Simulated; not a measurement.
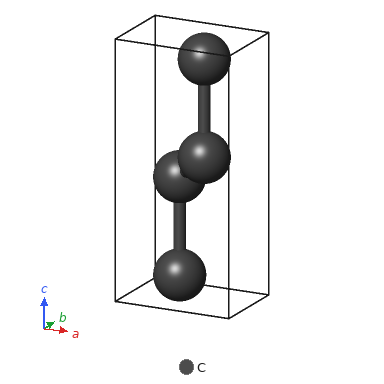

System: C, space group P6_3/mmc (No. 194). The picture shows the cell.

Starting cell:
```
CELL_PARAMETERS angstrom
2.50319 0.00000 0.00000
-1.25160 2.16783 0.00000
0.00000 0.00000 4.16888
ATOMIC_POSITIONS crystal
C 0.33333 0.66667 0.06273
C 0.66667 0.33333 0.56273
C 0.33333 0.66667 0.43727
C 0.66667 0.33333 0.93727
```

Calculation: one atom of a crystal moved along a line, all else fixed, by plane-wave density functional theory with PAW datasets, free energies less that of the undisturbed cell; scalar-relativistic. Level: r2SCAN, no spin polarisation.

```csv
setting,value
wave cutoff,500 eV
k mesh,12×12×6
occupations,Gaussian
smearing width,0.05 eV
k shift,"(0, 0, 0) (mesh steps)"
start,relaxed
moved atom,1
direction,"(-0.5, -0.866, 0) (Cartesian unit vector)"
```

The points at displacement −0.075, −0.025, 0.05 and 0.1 follow from computed ones by symmetry.

What does the calculation give for the energy change against displacement? The displacement takes the values −0.1000, −0.0750, −0.0500, −0.0250, 0.0000, 0.0125, 0.0250, 0.0375, 0.0500, 0.0625, 0.0750, 0.0875, 0.1000 Å.

The energy rises on both sides of the starting structure, which is therefore the lowest of these points. The energy change is 0.1937 eV/cell at displacement −0.1000 Å and 0.1937 eV/cell at 0.1000 Å; the lowest computed point is at displacement 0.0000 Å (0.0000 eV/cell), and no other minimum shows. The harmonic force constant k (E = k x²/2 near the start) is 38.8 eV/Å².

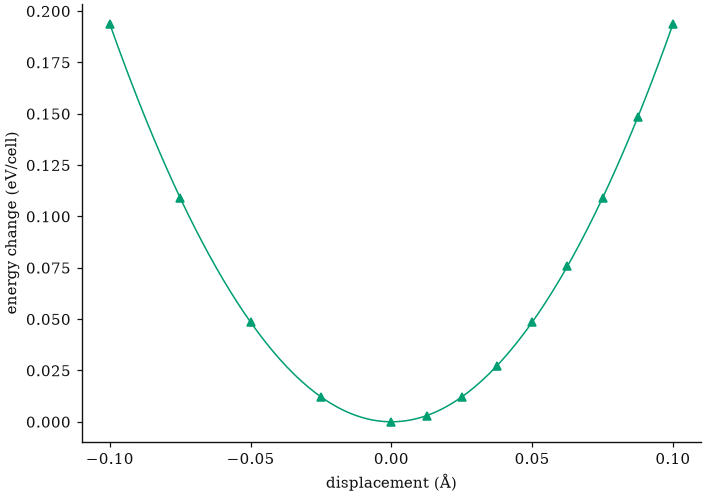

Time and hardware: 9 of the runs behind this (r2SCAN single point; inputs of 4 atoms) took 4.5 to 34 s of wall time each (median 25 s), on one thread of Arm Neoverse V1. Launch command: `dft run input.yaml --threads 1 --pin off --max-ram 2560MiB --backend cpu --events-out ev --progress --plain --runs-dir out`. The hosts were shared, and the program was a development build.
